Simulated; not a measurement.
## Two runs on Al2Cu

System: Al2Cu (3 atoms in the cell).
Method of the first run: DFT LDA, scalar-relativistic, plane waves, PAW, no spin polarisation.

The structure derives from a Materials Project entry. Text and figures count atoms from 1; the logs count them from 0 in places.

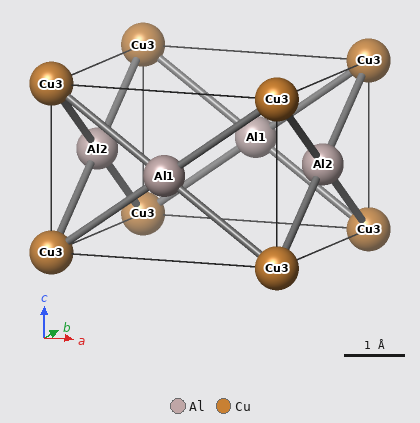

Fig. 1: The structure (ball-and-stick view of the cell of the calculation, seen slightly off an axis; atoms are numbered from 1 in the order of the input). An atom can appear more than once, as a periodic image. Near neighbours in the periodic cell (some may lie outside the picture): Al has 4 Cu at 2.51 Å; Cu has 8 Al at 2.51 Å.

**Input file, the first run**
```yaml
crystal:
  lattice:
    - [4.105182, 0.0, 0.0]
    - [0.0, 4.105182, 0.0]
    - [0.0, 0.0, 2.891313]
  atoms:
    - { symbol: Al, position: [0.5, 0.0, 0.5] }
    - { symbol: Al, position: [0.0, 0.5, 0.5] }
    - { symbol: Cu, position: [0.0, 0.0, 0.0] }
basis:
  ecutwfc: 420
kpoints:
  mp_grid: { grid: [10, 10, 14] }
hamiltonian:
  xc: lda
scf:
  occupations: { method: gaussian, width: 0.1 }
output:
  forces: true
  stress: true
  eigenvalues: true
```

Launched with:
```bash
dft run input.yaml --threads 1 --pin off --max-ram 2560MiB --backend cpu --events-out ev --progress --plain --runs-dir out
```

Hardware: 1 thread of Intel Xeon @ 2.50GHz (Skylake/Cascade Lake), 189 GiB of memory available, shared host.

**Output, shortened to warnings, some set-up lines, iterations and results (the first run)**
```
Basis set: ecut = 420 eV, 945 PW (Γ)
Symmetry: 16 space group operations
k-points: 168 of 1400
Initial density: superposition of atomic densities (neutral atoms: chi_scale 0, normalization atom), corrected by the library's trained network
[...]
SCF iter   1: F=—  HF=-7581.593148 eV  |F-HF|=—  |Δ(HF+E_count)|=         —  Δρ=1.21e-2  dr2=3.32e-2  ethr=1.77e-3  ⟨swp⟩=5.2  Hψ=14565  notcnv=0
SCF iter   2: F=—  HF=-7581.586076 eV  |F-HF|=—  |Δ(HF+E_count)|=   7.07e-3  Δρ=2.18e-3  dr2=2.58e-3  ethr=1.33e-4  ⟨swp⟩=2.0  Hψ=5938  notcnv=0  defer=29
SCF iter   3: F=—  HF=-7581.585506 eV  |F-HF|=—  |Δ(HF+E_count)|=   5.70e-4  Δρ=1.75e-3  dr2=1.09e-3  ethr=1.03e-5  ⟨swp⟩=2.2  Hψ=3673  notcnv=0  defer=29
SCF iter   4: F=—  HF=-7581.585211 eV  |F-HF|=—  |Δ(HF+E_count)|=   2.95e-4  Δρ=3.41e-4  dr2=7.39e-5  ethr=4.37e-6  ⟨swp⟩=1.1  Hψ=2818  notcnv=0  defer=29
SCF iter   5: F=—  HF=-7581.585186 eV  |F-HF|=—  |Δ(HF+E_count)|=   2.47e-5  Δρ=4.19e-5  dr2=1.79e-6  ethr=2.96e-7  ⟨swp⟩=2.1  Hψ=3818  notcnv=0  defer=29
SCF iter   6: F=—  HF=-7581.585186 eV  |F-HF|=—  |Δ(HF+E_count)|=   1.58e-7  Δρ=2.45e-5  dr2=4.45e-7  ethr=7.14e-9  ⟨swp⟩=2.2  Hψ=4119  notcnv=0  defer=29
SCF iter   7: F=-7581.585186 eV  HF=-7581.585186 eV  |F-HF|=2.13e-9  |Δ(HF+E_count)|=   4.80e-8  Δρ=5.13e-6  dr2=1.60e-8  ethr=4.00e-10  ⟨swp⟩=3.8  Hψ=11012  notcnv=0
SCF 1 converged in 7 iterations: F = -7581.585186 eV  dr2 = 1.60e-8
SCF converged after 7 iterations
Free energy (F): -7581.585186 eV
Harris-Foulkes:  -7581.585186 eV  (|F-HF|=2.13e-9)
Internal energy: -7581.580717 eV  (E = F + TS)
E sigma→0 (E₀):  -7581.582951 eV
Entropy (-TS):   -0.004469 eV (-1.490 meV/atom)
Fermi energy:    9.055848 eV
--- Per-component energies (eV) ---
  E_band       = -500.607037
  E_kinetic    = 345.907285
  E_local      = -6185.272317  (includes V_loc(G=0)·N_el)
  E_nonlocal   = 410.972408
  E_hartree    = 2777.675045
  E_xc         = -168.191244
  E_vxc        = -174.761570  (∫ρ·V_xc dr)
  E_paw        = -2475.752967  (= ΣΔE_a)
  E_vpaw       = -452.797291  (= ΣTr[D̂ρ^β])
  E_aug_tail   = 0.000195  (compensation charges beyond the density's cutoff)
  E_ewald      = -2287.480215
  E_core_change = 0.561093  (= ΣΔE_core)
  E_smearing   = -0.004469  (= −TS)
  E_closure    = 0.000000  (closes the sum)
  Σ components = -7581.585186   (vs F -7581.585186, Δ=0.00e0)
--- Forces (eV/Å), atoms counted from 1 ---
  atom   1  Al     0.00000000     0.00000000     0.00000000
  atom   2  Al    -0.00000000     0.00000000     0.00000000
  atom   3  Cu     0.00000000     0.00000000     0.00000000
  max |Σ_I F_I| component: 3.67e-30 eV/Å
--- Stress (GPa, compression-positive) ---
       -4.808304       0.000000       0.000000
        0.000000      -4.808304       0.000000
        0.000000       0.000000      -5.742985
  P = ⅓ Tr σ = -5.1199 GPa (-51.199 kbar)
```

The input of the second run differs as follows (lines with − go, lines with + come):
```diff
-  mp_grid: { grid: [10, 10, 14] }
+  mp_grid: { grid: [6, 6, 8] }
-  xc: lda
+  xc: hse06
```

Predict how the results change.

The total energies belong to different methods, so their difference says nothing on which is more stable or more accurate. The pressure goes from −5.12 to −0.43 GPa. The functional changes from LDA to HSE06. The SCF takes 23 iterations against 7. The irreducible k-points go from 168 to 50. On the same kind of shared host the second run took about 15 times as long.

**Output, shortened to warnings, some set-up lines, iterations and results (the second run)**
```
Warning: output.stress: scf.convergence.dr2_threshold = 1e-7 eV (the SCF's general default) is looser than the 3e-10 eV advised for a printed stress (1e-10 eV for each atom of the cell: 3). What an SCF threshold leaves in a stress goes as its square root, and in the free energy as the threshold itself, and one threshold admits the most on a small cell: of the crystals measured, under no hybrid …
Warning: output.stress: scf.exx.energy_threshold = 1e-6 eV is looser than the 3e-8 eV advised for a stress under a hybrid functional (1e-8 eV for each atom of the cell: 3). Every SCF of the exchange loop can meet its threshold on dr2 while the loop round them stops early: no threshold on dr2 bounds what that leaves in the stress. Set scf.exx.energy_threshold to 3e-8 eV or tighter. The threshold …
Basis set: ecut = 420 eV, 945 PW (Γ), exchange–correlation on 60×60×40 points (8 copies of the dense FFT grid, shifted against one another)
Symmetry: 16 space group operations
k-points: 50 of 288
Initial density: superposition of atomic densities (neutral atoms: chi_scale 0, normalization atom), corrected by the library's trained network
[...]
SCF iter   1: F=—  HF=-7700.257901 eV  |F-HF|=—  |Δ(HF+E_count)|=         —  Δρ=5.44e-3  dr2=1.32e-2  ethr=1.77e-3  ⟨swp⟩=9.7  Hψ=4310  notcnv=1
SCF iter   2: F=—  HF=-7700.256948 eV  |F-HF|=—  |Δ(HF+E_count)|=   9.53e-4  Δρ=1.25e-3  dr2=1.74e-3  ethr=5.29e-5  ⟨swp⟩=3.6  Hψ=1924  notcnv=0  defer=5
SCF iter   3: F=—  HF=-7700.256631 eV  |F-HF|=—  |Δ(HF+E_count)|=   3.18e-4  Δρ=9.59e-4  dr2=9.15e-4  ethr=6.95e-6  ⟨swp⟩=3.4  Hψ=1678  notcnv=0  defer=1
SCF iter   4: F=—  HF=-7700.256486 eV  |F-HF|=—  |Δ(HF+E_count)|=   1.44e-4  Δρ=2.15e-4  dr2=5.61e-5  ethr=2.53e-7  ⟨swp⟩=3.8  Hψ=3291  notcnv=0  defer=1
SCF iter   5: F=—  HF=-7700.256486 eV  |F-HF|=—  |Δ(HF+E_count)|=   8.20e-7  Δρ=1.48e-4  dr2=9.73e-6  ethr=2.24e-7  ⟨swp⟩=2.9  Hψ=1588  notcnv=0  defer=1
[... 16 lines ...]
SCF iter   2: F=—  HF=-7699.916246 eV  |F-HF|=—  |Δ(HF+E_count)|=   6.56e-7  Δρ=2.04e-5  dr2=2.94e-7  ethr=1.17e-8  ⟨swp⟩=4.0  Hψ=2337  notcnv=0
SCF iter   3: F=—  HF=-7699.916247 eV  |F-HF|=—  |Δ(HF+E_count)|=   1.04e-6  Δρ=4.86e-5  dr2=6.80e-7  ethr=5.19e-10  ⟨swp⟩=4.5  Hψ=2837  notcnv=0  defer=5
SCF iter   4: F=—  HF=-7699.916247 eV  |F-HF|=—  |Δ(HF+E_count)|=   1.85e-7  Δρ=9.92e-6  dr2=3.63e-8  ethr=5.19e-10  ⟨swp⟩=4.0  Hψ=2231  notcnv=0  defer=1
SCF iter   5: F=-7699.916247 eV  HF=-7699.916247 eV  |F-HF|=1.23e-10  |Δ(HF+E_count)|=   1.05e-8  Δρ=5.31e-7  dr2=4.26e-9  ethr=1.19e-10  ⟨swp⟩=3.3  Hψ=1861  notcnv=0  defer=1
SCF 3 converged in 5 iterations: F = -7699.916247 eV  dr2 = 4.26e-9
  Residual-converged pass: ⟨swp⟩=3.0  Hψ=1812  notcnv=0  max |occ|·‖R‖ = 2.4e-6 eV (tolerance 2.4e-6 eV)  dr2=4.23e-9  dr2_onsite=1.43e-10  max |Δocc| = 7.3e-11
hybrid outer 2: dexx = +1.007e-6 eV, tail = 4.20e-8 eV, Δε = 4.09e-3 eV (about 1.31e-4 eV left of the loop's levels)
hybrid SCF converged: 2 outer / 13 inner (+10 warm-up), last move |dexx| = 1.01e-6 eV, tail = 4.20e-8 eV
Stability not checked: this state was not tested for a lower state beside it, because the functional holds exact exchange (a hybrid, or Hartree-Fock), whose exchange loop this test does not read (fock_operator; see scf.lower_state_search)
Free energy (F): -7699.916247 eV
Frozen-core exchange: fock
Harris-Foulkes:  -7699.916247 eV  (|F-HF|=1.23e-10)
Internal energy: -7699.911225 eV  (E = F + TS)
E sigma→0 (E₀):  -7699.913736 eV
Entropy (-TS):   -0.005022 eV (-1.674 meV/atom)
Fermi energy:    9.416969 eV
--- Per-component energies (eV) ---
  E_band       = -556.638384
  E_kinetic    = 345.835277
  E_local      = -6204.040721  (includes V_loc(G=0)·N_el)
  E_nonlocal   = 414.774780
  E_hartree    = 2801.469419
  E_xc         = -137.077046
  E_vxc        = -139.703270  (∫ρ·V_xc dr)
  E_exx        = -115.433039  (= α·E_x^exact, valence–valence)
  E_paw        = -2517.644983  (= ΣΔE_a)
  E_vpaw       = -345.577691  (= ΣTr[D̂ρ^β])
  E_aug_tail   = 0.000260  (compensation charges beyond the density's cutoff)
  E_ewald      = -2287.480215
  E_core_change = -0.314962  (= ΣΔE_core)
  E_smearing   = -0.005022  (= −TS)
  E_closure    = 0.000006  (closes the sum)
  Σ components = -7699.916247   (vs F -7699.916247, Δ=0.00e0)
--- Forces (eV/Å), atoms counted from 1 ---
  atom   1  Al     0.00000000     0.00000000     0.00000000
  atom   2  Al    -0.00000000     0.00000000     0.00000000
  atom   3  Cu     0.00000000     0.00000000     0.00000000
  max |Σ_I F_I| component: 2.44e-30 eV/Å
--- Stress (GPa, compression-positive) ---
        0.997329       0.000000       0.000000
        0.000000       0.997329       0.000000
        0.000000       0.000000      -3.289361
  P = ⅓ Tr σ = -0.4316 GPa (-4.316 kbar)
```

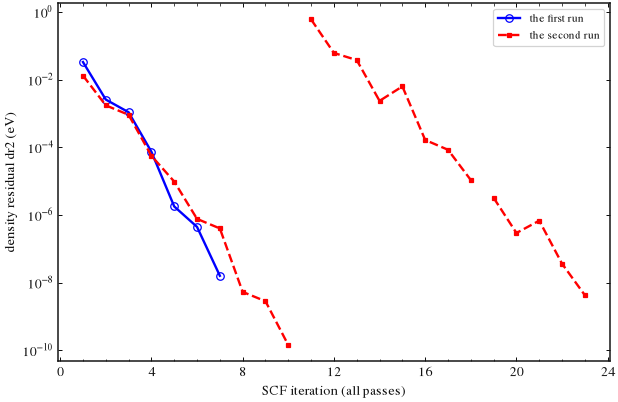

Fig. 2: Convergence of the two runs: density residual dr2 against the SCF iteration. A break in a curve parts two SCF passes. The first run takes 7 iterations in all, and the second run takes 23.

**The two runs side by side**

| quantity | the first run | the second run |
| --- | --- | --- |
| outcome | converged | converged |
| free energy per atom (eV) | −2527.1951 | −2566.6387 |
| energy per atom, smearing taken to zero (eV) | −2527.1943 | −2566.6379 |
| gap on the mesh (eV) | 0.00 | 0.00 |
| pressure (GPa) | −5.12 | −0.43 |
| largest force (eV/Å) | 0.000 | 0.000 |
| SCF iterations | 7 | 23 |
| irreducible k-points | 168 | 50 |
| plane waves at Γ | 945 | 945 |
| wall time (shared host) | 17 s | 4.3 min |

For the first run: The cell is under a tension of 5.1 GPa at this level, so it is not at its volume of zero pressure. For the second run: Warnings: the exchange loop's threshold is looser than advised for the stress; the SCF threshold is looser than advised for the printed stress.
